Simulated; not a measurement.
**Single-point calculation, with input and output: MnO$_{2}$**

System: MnO$_{2}$ (3 atoms in the cell).
Method: DFT PBE+U, scalar-relativistic, plane waves, PAW, Ueff = 3.9 eV on Mn d, no spin polarisation.

The structure derives from a Materials Project entry. It belongs to a series of runs on one base structure; here: volume nm: 0.8 V/V0. Figures and captions count atoms from 1; the log counts them from 0 in places.

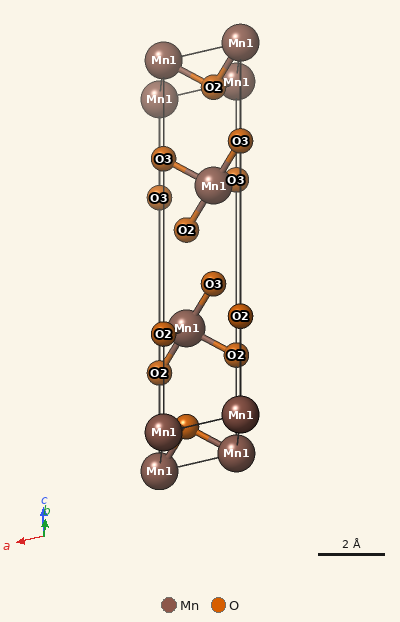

Fig. 1: The structure as given in the input (ball-and-stick view of the cell 3 times as large as that of the calculation, set on its symmetry axes, seen at an oblique angle; atoms are numbered from 1 in the order of the input).

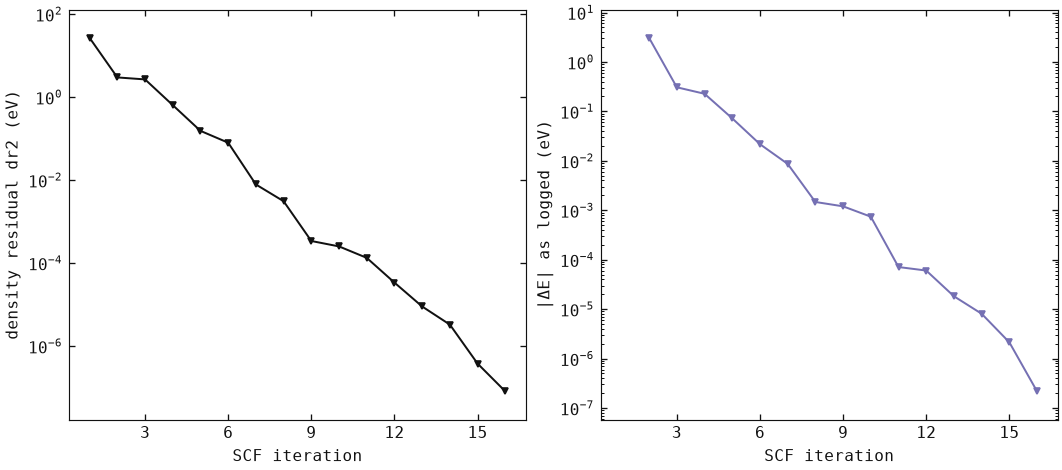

Fig. 2: Convergence of the self-consistent field: density residual dr2 and size of the energy change against the SCF iteration. The residual falls at every step.

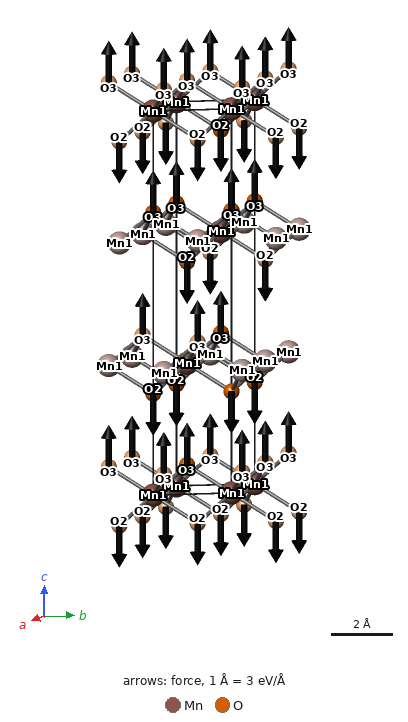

Fig. 3: Forces on the atoms as black arrows (ball-and-stick view of the cell 3 times as large as that of the calculation, set on its symmetry axes, seen slightly off an axis; neighbours outside the cell are drawn fainter; atoms are numbered from 1 in the order of the input). The largest act on O2, O3 (4.22 eV/Å). The geometry is not a stationary point of this energy.

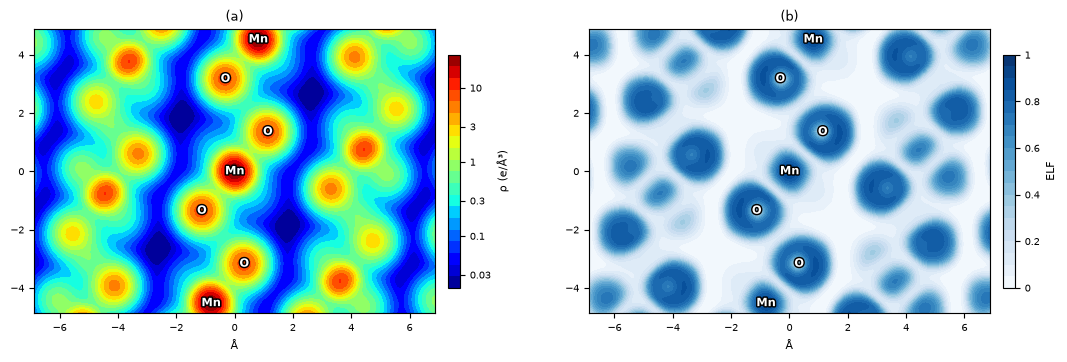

Fig. 4: (a) valence pseudo-density; (b) electron localisation function on the (111) plane of the conventional cell. The section cuts through Mn and O sites. Mn–O (1.77 Å): ρ at the midpoint is about 1.1 e/Å³; the ELF is about 0.25 at the midpoint; a polar contact without a shared pair, in a metal. Away from the nuclei the density in this plane falls to 0.02 e/Å³ at its lowest. The strong features right at Mn lie inside the PAW spheres (semicore, d or f shells) and say nothing about bonding. The fields are those of the smooth PAW valence density.

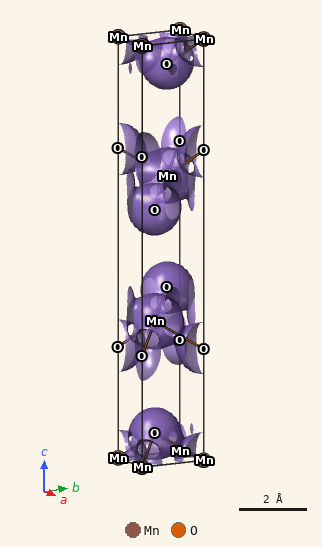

Fig. 5: Isosurface of the valence electron density at 0.8 e/Å³ (purple), seen slightly off an axis. Sticks mark near contacts. The outline is the cell set on symmetry axes. At this value the density is joined into sheets; it holds about 85 % of the electrons treated as valence (semicore included). On the grid the lowest density along these lines, outside the cores, is 1.1 e/Å³ (Mn–O, 1.77 Å).

The input that produced these results follows, with the program's output.

**Input file**
```yaml
crystal:
  lattice:
    - [1.32604144, 0.7655903823, 4.2553450778]
    - [-1.32604144, 0.7655903823, 4.2553450778]
    - [0.0, -1.5311807647, 4.2553450778]
  atoms:
    - { symbol: Mn, position: [0.0, 0.0, 0.0] }
    - { symbol: O, position: [0.26436449, 0.26436449, 0.26436449] }
    - { symbol: O, position: [0.73563551, 0.73563551, 0.73563551] }
basis:
  ecutwfc: 420
kpoints:
  mp_grid: { grid: [12, 12, 12] }
hamiltonian:
  xc: pbe
  hubbard: { sites: [{ species: Mn, l: d, u_eff: 3.9 }] }
scf:
  occupations: { method: gaussian, width: 0.02 }
output:
  forces: true
  stress: true
  eigenvalues: true
  write_density: true
  write_potential: true
  elf: true
  volumetric_format: npy
```

Command:
```bash
dft run input.yaml --threads 1 --pin off --max-ram 2560MiB --backend cpu --events-out ev --progress --plain --runs-dir out
```

**The program's output**
```
basis.fft_grid_basis auto: the FFT boxes are laid along the combinations [[1, -1, 0], [0, 1, 0], [0, -1, 1]] of the cell's own vectors, 2.652, 4.522 and 2.652 Å long. The dense box has 18×32×18 points. Along the cell's own vectors, as sized, it would have 32×32×32, 3.16 times as many. Of the 12 symmetry operations that the crystal satisfies within crystal.symmetry.tolerance (time reversal apart; of a slab, those that keep its plane) the dense box along the cell's own vectors carries 12, and the one as laid loses 8 of those. basis.fft_grid_basis: typed keeps the cell's own vectors: state it where this run's energies or levels are differenced outside the engine with another run's, or held beside a run that keeps those vectors. Those combinations have planes normal to reciprocal vector 3, as the cell's own vectors have. Each planar average written beside output.write_density, output.write_potential has a row for each plane of the box: 18. The volumetric files lie along those combinations, not along the cell's own vectors: a cube or XSF file states them, and fields.json those of NumPy files.
Mn: projections on atomic orbitals take those of the free atom [Ne] 3s2 3p6 3d5 4s2, of charge +0.00 (hamiltonian.pseudopotentials.projection_atoms); the dataset's partial waves leave at most 9.0e-7 of an orbital's norm unspanned inside its sphere
O: projections on atomic orbitals take those of the free atom [He] 2s2 2p4, of charge +0.00 (hamiltonian.pseudopotentials.projection_atoms); the dataset's partial waves leave at most 1.9e-8 of an orbital's norm unspanned inside its sphere
Engine: dft, aarch64-unknown-linux-gnu
Pseudopotentials: kind: paw
Pseudopotential: Mn, paw, valence charge 15, recommended cutoff 420 eV (normal), Mn.paw
Pseudopotential: O, paw, valence charge 6, recommended cutoff 420 eV (normal), O.paw
Functional definition: PBE
  parameter kappa = 0.804
  parameter beta = 0.06672455060314922
  exchange = pbe_x(kappa = kappa, mu = beta*pi^2/3)
  correlation = pbe_c(beta = beta)
Crystal: 3 atoms, lattice volume = 25.920 Å³
Basis set: ecut = 420 eV, 525 PW (Γ), FFT grids on a1−a2, a2, −a2+a3, exchange–correlation on 36×64×36 points (8 copies of the dense FFT grid, shifted against one another)
Bands: 18, of which v1, the nominal top of the filled ones, is band 14 counted from 1 (13 counted from 0)
Symmetry: 12 space group operations
Space group: R-3m (ITA 166), of the structure as read, at distance tolerance 3.0e-5 Å
k-points: 189 of 1728
Non-local potential: Mn, projectors of the file, l = 0: 3, l = 1: 2, l = 2: 3, l = 3: 1
Non-local potential: O, projectors of the file, l = 0: 2, l = 1: 2, l = 2: 1
PAW form: soft (Blöchl's): semilocal exchange-correlation on the pseudo side does not see the compensation charge
PAW one-centre angular grid: Mn, 590 points (default); XC on 64 Gauss nodes
PAW one-centre angular grid: O, 110 points (default); XC on 64 Gauss nodes
Initial density: superposition of atomic densities (chi_scale 0.1, normalization cell, long waves of neutral atoms under a Hubbard term (reshape's long-wave potential 0.07 eV rms, cloud 2.05 Å wide))
Initial wavefunctions: pseudopotential atomic-orbital guess
Functional: x = pbe(κ = 0.804, μ = 0.2195149727645171), c = pbe(β = 0.06672455060314922)
SCF iter   1: F=—  HF=-5029.577359 eV  |F-HF|=—  |Δ(HF+E_count)|=         —  Δρ=3.04e-1  dr2=2.66e1  ethr=3.10e-3  ⟨swp⟩=5.8  Hψ=15700  notcnv=0
preconditioner: auto → LDOS  [metal: Δε(μ)=0.002 eV  Ē_g=11.769 eV  σ=0.020 eV  W_gap=0.06  n_scr=2 (ndim 8)  ℏωp=31.8 eV  f_vac=0.024  D(μ)=6.27/eV (n_scr^D=128)  β→1.0]
SCF iter   2: F=—  HF=-5026.516957 eV  |F-HF|=—  |Δ(HF+E_count)|=    3.06e0  Δρ=1.63e-1  dr2=2.97e0  ethr=3.10e-3  ⟨swp⟩=4.0  Hψ=10458  notcnv=0  defer=46
SCF iter   3: F=—  HF=-5026.823845 eV  |F-HF|=—  |Δ(HF+E_count)|=   3.07e-1  Δρ=9.29e-2  dr2=2.66e0  ethr=3.10e-3  ⟨swp⟩=4.3  Hψ=9721  notcnv=0  defer=73
SCF iter   4: F=—  HF=-5027.051199 eV  |F-HF|=—  |Δ(HF+E_count)|=   2.27e-1  Δρ=7.33e-2  dr2=6.38e-1  ethr=3.10e-3  ⟨swp⟩=3.1  Hψ=7405  notcnv=0  defer=64
SCF iter   5: F=—  HF=-5026.979024 eV  |F-HF|=—  |Δ(HF+E_count)|=   7.22e-2  Δρ=2.89e-2  dr2=1.53e-1  ethr=2.36e-3  ⟨swp⟩=2.9  Hψ=6321  notcnv=0  defer=57
SCF iter   6: F=—  HF=-5026.957362 eV  |F-HF|=—  |Δ(HF+E_count)|=   2.17e-2  Δρ=1.73e-2  dr2=7.93e-2  ethr=5.66e-4  ⟨swp⟩=3.1  Hψ=6309  notcnv=0  defer=56
SCF iter   7: F=—  HF=-5026.948703 eV  |F-HF|=—  |Δ(HF+E_count)|=   8.66e-3  Δρ=9.41e-3  dr2=7.81e-3  ethr=2.94e-4  ⟨swp⟩=2.4  Hψ=5144  notcnv=0  defer=56
SCF iter   8: F=—  HF=-5026.950169 eV  |F-HF|=—  |Δ(HF+E_count)|=   1.47e-3  Δρ=5.52e-3  dr2=3.08e-3  ethr=2.89e-5  ⟨swp⟩=2.7  Hψ=6204  notcnv=0  defer=54
SCF iter   9: F=—  HF=-5026.951373 eV  |F-HF|=—  |Δ(HF+E_count)|=   1.20e-3  Δρ=2.04e-3  dr2=3.39e-4  ethr=1.14e-5  ⟨swp⟩=2.7  Hψ=6280  notcnv=0  defer=54
SCF iter  10: F=—  HF=-5026.952113 eV  |F-HF|=—  |Δ(HF+E_count)|=   7.41e-4  Δρ=1.81e-3  dr2=2.51e-4  ethr=1.26e-6  ⟨swp⟩=2.3  Hψ=6337  notcnv=0  defer=54
SCF iter  11: F=—  HF=-5026.952184 eV  |F-HF|=—  |Δ(HF+E_count)|=   7.10e-5  Δρ=1.21e-3  dr2=1.33e-4  ethr=9.29e-7  ⟨swp⟩=2.0  Hψ=6116  notcnv=0  defer=54
SCF iter  12: F=—  HF=-5026.952245 eV  |F-HF|=—  |Δ(HF+E_count)|=   6.03e-5  Δρ=6.16e-4  dr2=3.37e-5  ethr=4.92e-7  ⟨swp⟩=2.2  Hψ=4387  notcnv=0  defer=54
SCF iter  13: F=—  HF=-5026.952263 eV  |F-HF|=—  |Δ(HF+E_count)|=   1.82e-5  Δρ=3.57e-4  dr2=8.94e-6  ethr=1.25e-7  ⟨swp⟩=2.5  Hψ=5894  notcnv=0  defer=54
SCF iter  14: F=—  HF=-5026.952271 eV  |F-HF|=—  |Δ(HF+E_count)|=   8.06e-6  Δρ=1.78e-4  dr2=3.27e-6  ethr=3.31e-8  ⟨swp⟩=1.0  Hψ=3423  notcnv=0  defer=54
SCF iter  15: F=—  HF=-5026.952273 eV  |F-HF|=—  |Δ(HF+E_count)|=   2.13e-6  Δρ=6.77e-5  dr2=3.76e-7  ethr=1.21e-8  ⟨swp⟩=2.0  Hψ=5081  notcnv=0  defer=54
SCF iter  16: F=-5026.952273 eV  HF=-5026.952273 eV  |F-HF|=1.13e-7  |Δ(HF+E_count)|=   2.17e-7  Δρ=3.88e-5  dr2=8.05e-8  ethr=3.70e-10  ⟨swp⟩=9.1  Hψ=24497  notcnv=0
SCF 1 converged in 16 iterations: F = -5026.952273 eV  dr2 = 8.05e-8
  greatest PAW one-centre occupation: 1.000 electrons in one spin orbital (limit 2), on the Mn atom at site 0 (counted from 0), in its partial waves of l = 0
SCF converged after 16 iterations
Free energy (F): -5026.952273 eV
Harris-Foulkes:  -5026.952273 eV  (|F-HF|=1.13e-7)
Internal energy: -5026.950945 eV  (E = F + TS)
E sigma→0 (E₀):  -5026.951609 eV
Entropy (-TS):   -0.001328 eV (-0.443 meV/atom)
Fermi energy:    11.843704 eV
--- Per-component energies (eV) ---
  E_band       = -272.230926
  E_kinetic    = 667.536493
  E_local      = -3326.875191  (includes V_loc(G=0)·N_el)
  E_nonlocal   = 333.144544
  E_hartree    = 1376.697599
  E_xc         = -264.969565
  E_vxc        = -339.034520  (∫ρ·V_xc dr)
  E_hubbard    = 4.475552  (on-site DFT+U / exact-exchange correction)
  E_vhub       = -1.598922  (the Hubbard potential's part of the band-sum identity)
  E_paw        = -1610.287820  (= ΣΔE_a)
  E_vpaw       = -358.802971  (= ΣTr[D̂ρ^β])
  E_aug_tail   = 0.004999  (compensation charges beyond the density's cutoff)
  E_ewald      = -2206.677556
  E_smearing   = -0.001328  (= −TS)
  E_closure    = 0.000000  (closes the sum)
  Σ components = -5026.952273   (vs F -5026.952273, Δ=0.00e0)
--- Forces (eV/Å), atoms counted from 1 ---
  atom   1  Mn     0.00000000     0.00000000    -0.00000000
  atom   2  O      0.00000000     0.00000000    -4.21972715
  atom   3  O      0.00000000    -0.00000000     4.21972715
  max |Σ_I F_I| component: 8.88e-16 eV/Å
--- Stress (GPa, compression-positive) ---
       72.255451       0.000000       0.000000
        0.000000      72.255451       0.000000
        0.000000       0.000000      52.518283
  P = ⅓ Tr σ = 65.6764 GPa (656.764 kbar)
--- Band table (eV; the first three rows and the last of 189) ---
  k-point 0: bands = ["-67.9721", "-36.6935", "-36.6546", "-36.6546", "-9.6840", "-6.3798", "3.9598", "4.9595", "4.9595", "9.9239", "9.9239", "9.9769", "10.4629", "10.4629", "13.2205", "16.9524", "16.9524", "20.7468"]
  k-point 1: bands = ["-67.9681", "-36.6883", "-36.6847", "-36.6611", "-9.5505", "-6.4328", "4.1079", "4.8931", "5.0578", "9.1077", "9.3492", "10.0514", "10.9785", "11.0087", "13.1997", "16.7109", "16.8815", "21.0492"]
  k-point 2: bands = ["-67.9573", "-36.7676", "-36.6785", "-36.6728", "-9.1756", "-6.5753", "4.4385", "4.8571", "5.3242", "7.8679", "8.6606", "10.1489", "11.4401", "11.5926", "13.1220", "16.2016", "16.7256", "21.8638"]
  k-point 188: bands = ["-67.9721", "-36.6943", "-36.6547", "-36.6547", "-9.4858", "-6.7619", "4.9848", "4.9848", "5.2655", "8.1483", "9.8488", "9.8488", "10.4753", "10.4753", "13.4590", "16.9853", "16.9853", "22.5990"]
Occupation matrices written to [file]
```

**Results in brief**

```tsv
quantity	value
outcome	converged
space group (tolerance 0.01 Å)	R-3m (166)
electrons treated	27
free energy	−5026.9523 eV
Fermi energy	11.844 eV
gap on the k-point mesh	none (metallic)
pressure	65.68 GPa
largest force (length of the vector)	4.220 eV/Å
hardware	1 thread of Arm Neoverse V1, 24 GiB of memory available, shared host
wall time	16 s
peak memory	0.39 GiB
```

The run has no spin polarisation, so a magnetic state may lie lower. The cell is under a pressure of 66 GPa at this level, so it is not at its volume of zero pressure.
